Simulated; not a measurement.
PtSe2: several calculations on one system

Part 1: A change

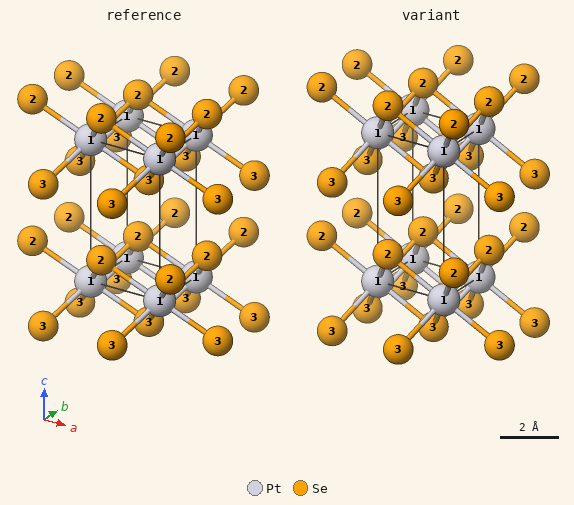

Left: a symmetric starting cell of PtSe$_{2}$. Right: the same structure after one change, at the same scale. Style: ball-and-stick. Shown: the cell of the calculation, slightly off an axis.

Method: DFT PBE, scalar-relativistic, plane waves, PAW. (plane-wave cutoff 420 eV; k-point mesh 15 × 15 × 8; occupations gaussian; smearing width 0.1 eV; no spin polarisation)

### Which change leads from the left to the right?

The cell is strained by +4.8 % along c and −4.2 % across it (volume −3.7 %) and the Se atoms are displaced by 0.13 Å relative to the cell: Se2 0.13 Å along +c. No relaxation follows. The starting cell wasn't computed here and needn't be at equilibrium, so the pressure needn't be due to the change alone.

### How do the computed properties respond?

Among the bonded contacts that change: Pt–Se 2.495 → 2.522 Å. The space group stays P-3m1 (No. 164). The pressure is 7.3 GPa (not all of it need come from the change, since the unchanged cell can be under pressure at this level too). The principal stresses (compression positive) are −0.2 GPa along c and 11.0 GPa across it. The largest forces, 0.63 eV/Å, act on Se2 and Se3; on Se2 it points along −c. The forces point straight back along the displacements (cosine −1.00).

Part 2: A change

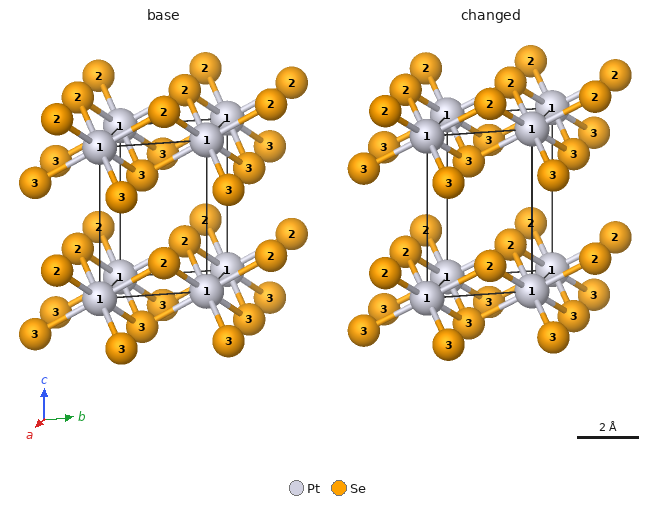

Left: a symmetric starting cell of PtSe2. Right: the same structure after one change, at the same scale. Style: ball-and-stick. Shown: the cell of the calculation, slightly off an axis.

These are results of an electronic-structure code, DFT LDA, scalar-relativistic, plane waves, PAW, not measurements. Settings: plane-wave cutoff 420 eV; k-point mesh 15 × 15 × 8; occupations gaussian; smearing width 0.1 eV; no spin polarisation.

### What was changed?

The cell is strained by +7.1 % along c and −1.9 % across it (volume +3.0 %) and the Se atoms are displaced by 0.20 Å relative to the cell: Se2 0.20 Å along −c. No relaxation follows. The starting cell wasn't computed here and needn't be at equilibrium, so the pressure needn't be due to the change alone.

### How do the computed properties respond?

Among the bonded contacts that change: Pt–Se 2.495 → 2.406 Å. The space group stays P-3m1 (No. 164). The pressure is 13.3 GPa (not all of it need come from the change, since the unchanged cell can be under pressure at this level too). The principal stresses (compression positive) are 11.1 GPa along c and 14.5 GPa across it. The largest forces, 2.2 eV/Å, act on Se2 and Se3; on Se2 it points along +c. The forces point straight back along the displacements (cosine −1.00).

Part 3: Distortion

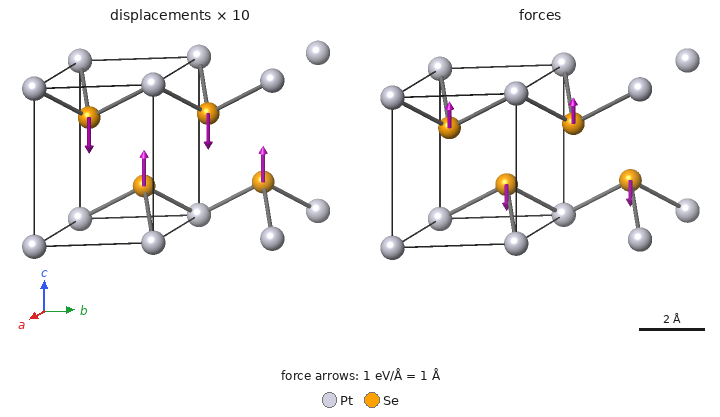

Left: a symmetric starting cell of PtSe2, with purple arrows for the displacements applied to it (without the part that the change of the cell carries along). Right: the displaced structure with the computed forces. Besides, the cell is strained by −5.0 % along c and +4.0 % across it (volume +2.7 %). A ball-and-stick model of the cell of the calculation, repeated 1 × 2 × 1 with one cell outlined, seen slightly off an axis.

Level of theory: DFT PBE, scalar-relativistic, plane waves, PAW. (plane-wave cutoff 420 eV; k-point mesh 15 × 15 × 8; occupations gaussian; smearing width 0.1 eV; no spin polarisation)

Question: How do the forces relate to the distortion?

Answer: The Se atoms are displaced by 0.12 Å relative to the cell. No relaxation follows. The starting cell wasn't computed here and needn't be at equilibrium, so the pressure needn't be due to the change alone. The pressure is −4.3 GPa (not all of it need come from the change, since the unchanged cell can be under pressure at this level too). The principal stresses (compression positive) are −2.2 GPa along c and −5.4 GPa across it. The largest forces, 0.85 eV/Å, act on 2 Se atoms of the calculation's cell. The forces point straight back along the displacements (cosine −1.00). Near-neighbour distances before and after: Pt–Se 2.495 → 2.596 Å. The space group stays P-3m1 (No. 164).

Part 4: Distortion

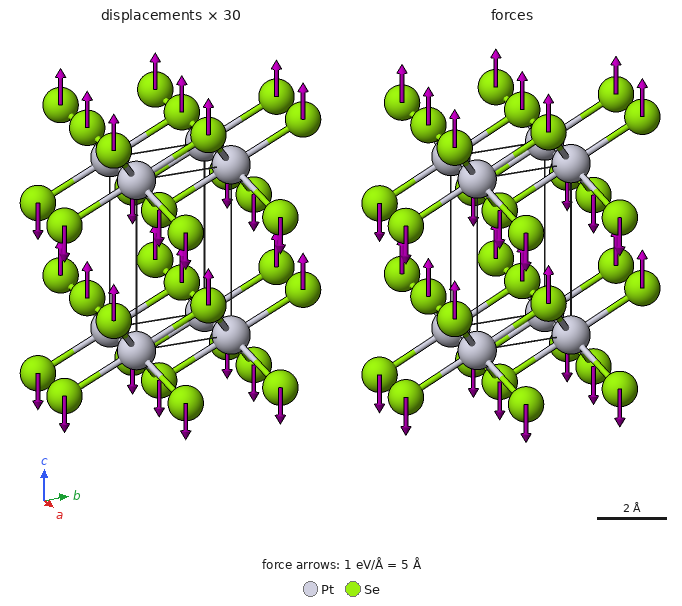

Left: a symmetric starting cell of PtSe$_{2}$, with purple arrows for the displacements applied to it (without the part that the change of the cell carries along). Right: the displaced structure with the computed forces. Besides, the cell is strained by +0.6 % along c and −0.9 % across it (volume −1.2 %). The picture is a ball-and-stick view of the cell of the calculation, seen slightly off an axis.

Computed with DFT PBE, scalar-relativistic, plane waves, PAW. (plane-wave cutoff 420 eV; k-point mesh 15 × 15 × 8; occupations gaussian; smearing width 0.1 eV; no spin polarisation)

### How do the forces relate to the distortion?

The Se atoms are displaced by 0.04 Å relative to the cell. No relaxation follows. The starting cell wasn't computed here and needn't be at equilibrium, so the pressure needn't be due to the change alone. The pressure is 7.1 GPa (not all of it need come from the change, since the unchanged cell can be under pressure at this level too). The principal stresses (compression positive) are 4.5 GPa along c and 8.4 GPa across it. The largest forces, 0.23 eV/Å, act on 2 Se atoms of the calculation's cell. The forces point along the displacements, not back (cosine 1.00). Near-neighbour distances before and after: Pt–Se 2.495 → 2.501 Å. The space group stays P-3m1 (No. 164).

Wall times with 3 atoms in the input: LDA single point, 16 s; PBE single point (3 runs), 12 to 17 s each. They ran on one thread (processor not recorded). Launch command: `dft run input.yaml --threads 1 --pin off --max-ram 1331MiB --backend cpu --events-out ev --progress --plain --runs-dir out`. Each time covers all that its run computed. The program was a development build.
